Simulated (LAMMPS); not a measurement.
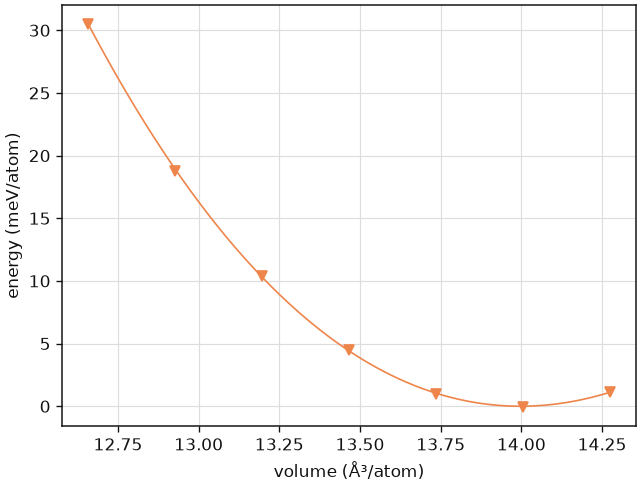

The figure shows the energy against volume for AlCu, space group Pm-3m (No. 221).

Cell as given: a = 2.998 Å, b = 2.998 Å, c = 2.998 Å, α = 90.00°, β = 90.00°, γ = 90.00°; 2 atoms.

How it was computed, with LAMMPS 22 Jul 2025 update 4: interatomic potential or force field; energies at scaled volumes of the given cell, shape and fractions fixed unless a setting frees them, counted from the fit's minimum, third-order Birch-Murnaghan fit.

| setting | value |
| --- | --- |
| method | EAM |
| potentials | Zhou04_create_eam |

Tabulate the plotted points.

| volume (Å³/atom) | energy (meV/atom) |
| --- | --- |
| 12.66 | 30.50 |
| 12.93 | 18.78 |
| 13.20 | 10.38 |
| 13.47 | 4.46 |
| 13.74 | 1.01 |
| 14.01 | −0.05 |
| 14.27 | 1.14 |

Limits of the calculation: cross terms by mixing rule.

Run time: a run of the LAMMPS calculation behind this needed 0.85 s (wall time) on one thread of Intel Xeon Platinum 8488C (Sapphire Rapids). The host was shared with other jobs, which can slow a run.
